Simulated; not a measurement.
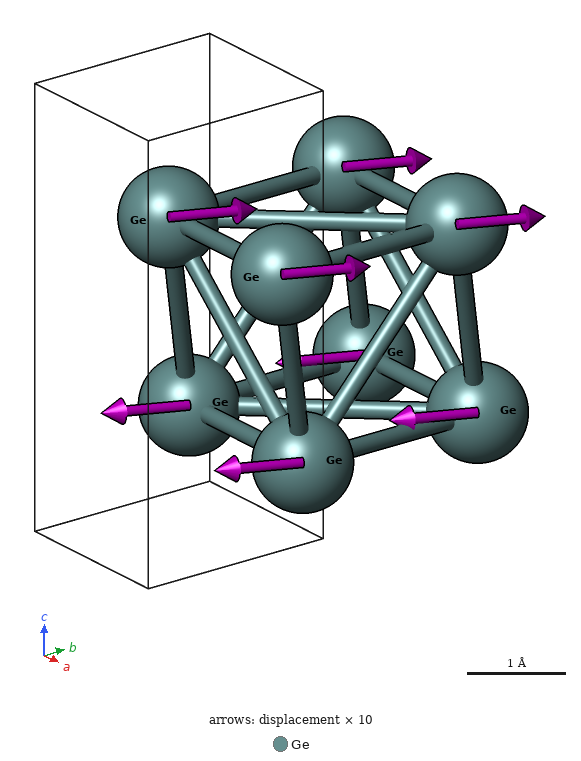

A symmetric starting cell of Ge. The purple arrows show how the atoms are displaced (without the part that the change of the cell carries along), magnified 10 times. Besides, the cell is strained by −0.1 % along [1 2 0], −1.5 % along c, −3.8 % along a (volume −5.3 %). Style: ball-and-stick. Shown: the cell of the calculation, reduced to other axes, repeated 2 × 2 × 1 with one cell outlined, slightly off an axis. Lengths and directions refer to the drawn axes.

Theory: DFT LDA, scalar-relativistic, plane waves, PAW. (plane-wave cutoff 420 eV; k-point mesh 16 × 16 × 10; occupations gaussian; smearing width 0.1 eV; no spin polarisation)

Q: Describe the displacements and the computed response.

A: Atoms are displaced by 0.10 Å relative to the cell. No relaxation follows. The starting cell wasn't computed here and needn't be at equilibrium, so the pressure needn't be due to the change alone. The pressure is 3.5 GPa (not all of it need come from the change, since the unchanged cell can be under pressure at this level too). The principal stresses (compression positive) are 5.1 GPa along c, 4.5 GPa along a, 1.0 GPa along [1 2 0]. The largest forces, 0.043 eV/Å, act on 2 Ge atoms of the calculation's cell. Near-neighbour distances before and after: Ge–Ge 2.926 → 2.813 to 3.022 Å, Ge–Ge 2.976 → 2.863 Å, Ge–Ge 2.991 → 2.962 Å. The space group stays Cmcm (No. 63).

The LDA single point behind this (2 atoms in its input) took 21 s on one thread (processor not recorded). Command: `dft run input.yaml --threads 1 --pin off --max-ram 1331MiB --backend cpu --events-out ev --progress --plain --runs-dir out`. The program was a development build.
